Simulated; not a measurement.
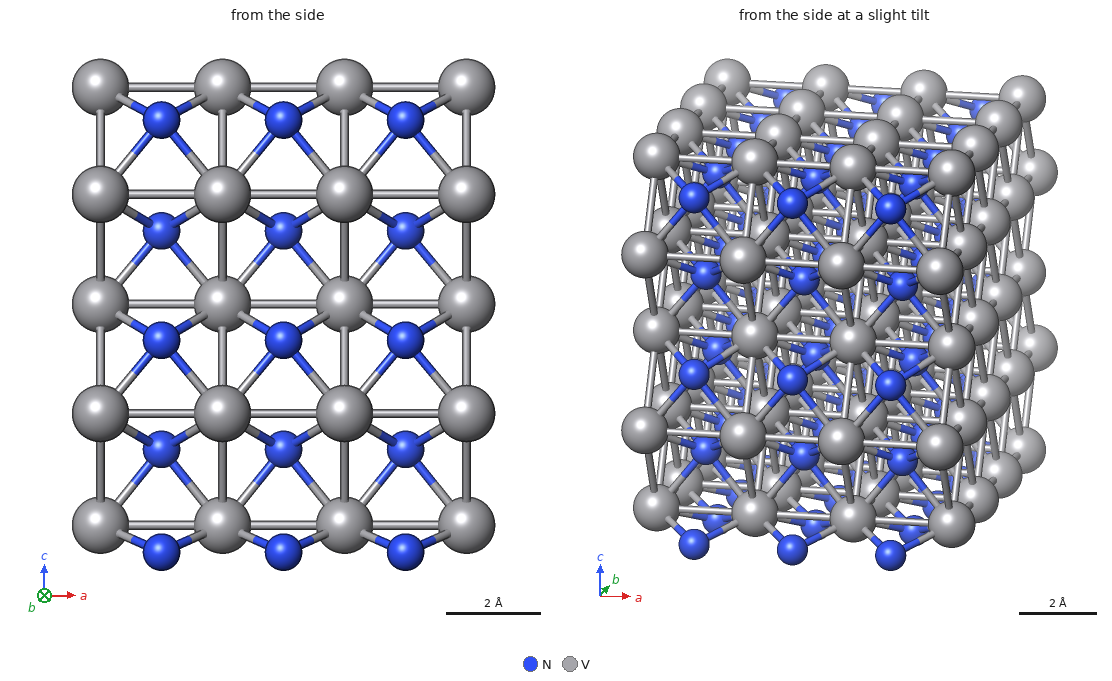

A ball-and-stick picture of a periodic slab, seen from the side and from the side at a slight tilt. The surface normal points up in side views; the vacuum is left out. 3×4 cells are drawn in the plane, with atoms at the edges repeated.

The cell holds 5 V, 5 N. The slab was cut from bulk VN (P-6m2).

What do the upper and lower surfaces expose?

The top face ends in V, the bottom face in N. The faces differ, so the slab can carry a dipole.

Estimate the thickness.

About 10 Å from the lowest to the highest atom.

Give the Miller indices of the face.

(1 0 0).

Calculation details: DFT PBEsol, scalar-relativistic, plane waves, PAW; a kinetic-energy cutoff of 420 eV, k-grid 13×13×1, Gaussian smearing of 0.1 eV, no spin polarisation.

What work functions does the calculation give?

5.07 eV at the top and 6.04 eV at the bottom.

The structure was taken from a structure based on an entry of the Materials Project, from which, or from its relaxed cell, a slab was cut. The atoms were relaxed in a fixed cell with DFT PBEsol, scalar-relativistic, plane waves, PAW.

The PBEsol relaxation behind this (10 atoms in its input) needed 12 min of wall time on one thread of Intel Xeon at 2.5 GHz (Skylake/Cascade Lake), with a peak memory of 0.65 GiB. The host was shared with other jobs. The program was a development build.
